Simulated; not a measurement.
# A series of single points on Ti₃Al

System: Ti₃Al (8 atoms in the cell).
Method: DFT PBEsol, scalar-relativistic, plane waves, PAW, no spin polarisation.

The 6 runs differ only in the geometry, by a shift of atoms along one path in a fixed cell. The shift s is measured from run 4: Ti1 moves along the Cartesian direction (−0.70, −0.42, −0.58). The structure derives from an entry of the Crystallography Open Database.

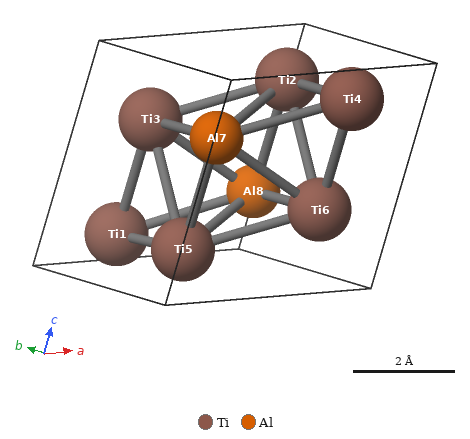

Figure 1. The structure of run 4 (ball-and-stick view of the cell of the calculation, set on other vectors, seen slightly off an axis; atoms are numbered from 1 in the order of the input). An atom can appear more than once, as a periodic image.

### Input of run 4
```yaml
crystal:
  lattice:
    - [5.6877954778, 0.0, 0.0]
    - [-2.8438977389, 4.9257753753, 0.0]
    - [0.0, 0.0, 4.607722049]
  atoms:
    - { symbol: Ti, position: [0.8054596369, 0.1569219781, 0.2311908075] }
    - { symbol: Ti, position: [0.6606223668, 0.8303111834, 0.75] }
    - { symbol: Ti, position: [0.8303111834, 0.6606223668, 0.25] }
    - { symbol: Ti, position: [0.1696888166, 0.8303111834, 0.75] }
    - { symbol: Ti, position: [0.3393776332, 0.1696888166, 0.25] }
    - { symbol: Ti, position: [0.1696888166, 0.3393776332, 0.75] }
    - { symbol: Al, position: [0.3333333333, 0.6666666667, 0.25] }
    - { symbol: Al, position: [0.6666666667, 0.3333333333, 0.75] }
basis:
  ecutwfc: 420
kpoints:
  mp_grid: { grid: [12, 12, 10] }
hamiltonian:
  xc: pbesol
scf:
  occupations: { method: gaussian, width: 0.15 }
output:
  forces: true
  stress: true
  eigenvalues: true
```

Command:
```bash
dft run input.yaml --threads 2 --pin off --max-ram 5120MiB --backend cpu --events-out ev --progress --plain --runs-dir out
```

Lattice vectors (Å) and fractional positions of run 4:
```
   5.687795    0.000000    0.000000
  -2.843898    4.925775    0.000000
   0.000000    0.000000    4.607722
Ti  0.805460  0.156922  0.231191
Ti  0.660622  0.830311  0.750000
Ti  0.830311  0.660622  0.250000
Ti  0.169689  0.830311  0.750000
Ti  0.339378  0.169689  0.250000
Ti  0.169689  0.339378  0.750000
Al  0.333333  0.666667  0.250000
Al  0.666667  0.333333  0.750000
```

Run 3 differs from it as follows:
```diff
-    - { symbol: Ti, position: [0.8054596369, 0.1569219781, 0.2311908075] }
+    - { symbol: Ti, position: [0.8800142764, 0.1952224935, 0.287618385] }
```

### Results, with one run withheld

| run | shift s of Ti1 (Å) | free energy per atom, from the lowest run given (meV) | pressure (GPa) | force along the path (eV/Å) |
| --- | --- | --- | --- | --- |
| 1 | −0.7500 | 168.16 | 3.24 | 4.844 |
| 2 | −0.6000 | 88.41 | 2.00 | 3.636 |
| 3 | −0.4500 | ? | ? | ? |
| 4 | 0.0000 | 0.00 | 0.25 | −1.200 |
| 5 | 0.1500 | 34.64 | 0.96 | −2.505 |
| 6 | 0.4500 | 172.24 | 3.38 | −4.602 |

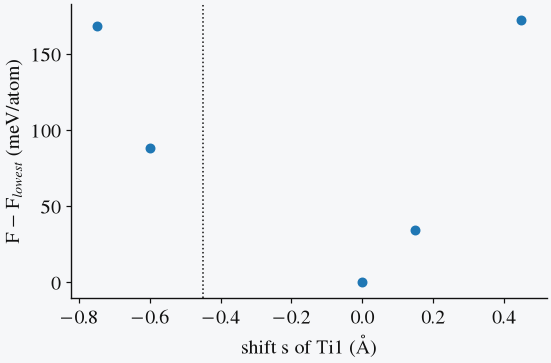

Figure 2. Free energy per atom of the runs given; the dotted line marks run 3.

Fit the runs given and predict run 3.

A cubic polynomial in the coordinate, fitted to the 5 runs given, misses them by at most 0.12 meV per atom. With x = s + 0.1500, it reads F = −12.286 + 5.2101 x + 506.83 x² − 5.0087 x³ (meV per atom). At run 3 it gives 31.90 meV per atom, and the run itself gives 32.24. The slope of the fit gives a force −dF/ds of 2.402 eV/Å along the path (summed over the atoms that move), and the printed forces give 2.358 eV/Å. The fit has its minimum at s = −0.1551 Å.

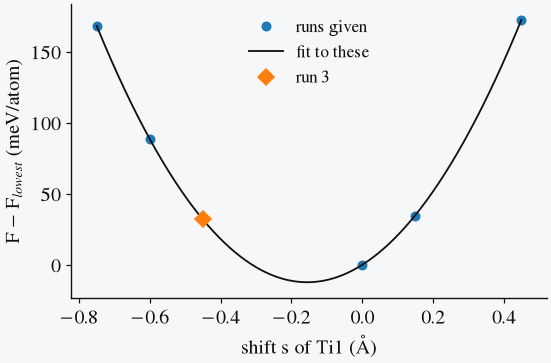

Figure 3. The fit and the withheld run.

### Output, shortened to warnings, some set-up lines, iterations and results (run 3)
```
Basis set: ecut = 420 eV, 2559 PW (Γ), exchange–correlation on 80×80×64 points (8 copies of the dense FFT grid, shifted against one another)
Symmetry: 1 space group operations
k-points: 724 of 1440 (time reversal used)
Initial density: superposition of atomic densities (neutral atoms: chi_scale 0, normalization atom), corrected by the library's trained network
[...]
SCF iter   1: F=—  HF=-15894.458223 eV  |F-HF|=—  |Δ(HF+E_count)|=         —  Δρ=7.26e-3  dr2=4.84e-2  ethr=1.77e-3  ⟨swp⟩=6.2  Hψ=136659  notcnv=0
SCF iter   2: F=—  HF=-15894.444914 eV  |F-HF|=—  |Δ(HF+E_count)|=   1.33e-2  Δρ=3.53e-3  dr2=1.26e-2  ethr=6.21e-5  ⟨swp⟩=2.5  Hψ=56075  notcnv=0  defer=5
SCF iter   3: F=—  HF=-15894.441692 eV  |F-HF|=—  |Δ(HF+E_count)|=   3.22e-3  Δρ=7.43e-4  dr2=9.88e-4  ethr=1.62e-5  ⟨swp⟩=2.2  Hψ=45312  notcnv=0  defer=5
SCF iter   4: F=—  HF=-15894.441473 eV  |F-HF|=—  |Δ(HF+E_count)|=   2.19e-4  Δρ=2.19e-4  dr2=7.95e-5  ethr=1.27e-6  ⟨swp⟩=2.0  Hψ=43945  notcnv=0  defer=5
SCF iter   5: F=—  HF=-15894.441385 eV  |F-HF|=—  |Δ(HF+E_count)|=   8.71e-5  Δρ=5.27e-5  dr2=5.22e-6  ethr=1.02e-7  ⟨swp⟩=2.0  Hψ=44562  notcnv=0  defer=5
SCF iter   6: F=—  HF=-15894.441384 eV  |F-HF|=—  |Δ(HF+E_count)|=   1.37e-6  Δρ=1.79e-5  dr2=4.61e-7  ethr=6.70e-9  ⟨swp⟩=2.0  Hψ=44694  notcnv=0  defer=10
SCF iter   7: F=-15894.441384 eV  HF=-15894.441384 eV  |F-HF|=3.00e-8  |Δ(HF+E_count)|=   1.33e-7  Δρ=4.92e-6  dr2=3.71e-8  ethr=1.28e-10  ⟨swp⟩=9.0  Hψ=127174  notcnv=0
SCF 1 converged in 7 iterations: F = -15894.441384 eV  dr2 = 3.71e-8
SCF converged after 7 iterations
Free energy (F): -15894.441384 eV
Harris-Foulkes:  -15894.441384 eV  (|F-HF|=3.00e-8)
Internal energy: -15894.376956 eV  (E = F + TS)
E sigma→0 (E₀):  -15894.409170 eV
Entropy (-TS):   -0.064428 eV (-8.053 meV/atom)
Fermi energy:    12.523154 eV
--- Per-component energies (eV) ---
  E_band       = -933.200313
  E_kinetic    = 1689.178489
  E_local      = -5566.630841  (includes V_loc(G=0)·N_el)
  E_nonlocal   = 79.752450
  E_hartree    = 2344.960419
  E_xc         = -662.396483
  E_vxc        = -791.781499  (∫ρ·V_xc dr)
  E_paw        = -7046.869150  (= ΣΔE_a)
  E_vpaw       = -1033.638194  (= ΣTr[D̂ρ^β])
  E_aug_tail   = 0.000684  (compensation charges beyond the density's cutoff)
  E_ewald      = -6733.247109
  E_core_change = 0.874584  (= ΣΔE_core)
  E_smearing   = -0.064428  (= −TS)
  E_closure    = -0.000000  (closes the sum)
  Σ components = -15894.441384   (vs F -15894.441384, Δ=0.00e0)
--- Forces (eV/Å), atoms counted from 1 ---
  atom   1  Ti    -1.65413990    -1.28466256    -1.14417977
  atom   2  Ti     0.14306811     0.15839310     0.20911455
  atom   3  Ti     0.35211188     0.10974719     0.09681569
  atom   4  Ti    -0.30003444    -0.17472014    -0.13901126
  atom   5  Ti     0.54194486     0.27456402     0.07740778
  atom   6  Ti     0.41122436     0.29199714     0.61532650
  atom   7  Al     0.40851498     0.66511030     0.04787502
  atom   8  Al     0.09729323    -0.04044068     0.23664153
  max |Σ_I F_I| component: 1.69e-5 eV/Å
--- Stress (GPa, compression-positive) ---
        0.894488       1.474736      -0.340919
        1.474736       1.026167       0.540407
       -0.340920       0.540406       0.902655
  P = ⅓ Tr σ = 0.9411 GPa (9.411 kbar)
```

Time and hardware: 6 timed runs behind this (PBEsol single point; inputs of 8 atoms) needed 54 to 58 s of wall time each (median 56 s), on 2 threads of AMD EPYC 9R45 (Zen 5). The hosts were shared, so the times are rough. The program was a development build.
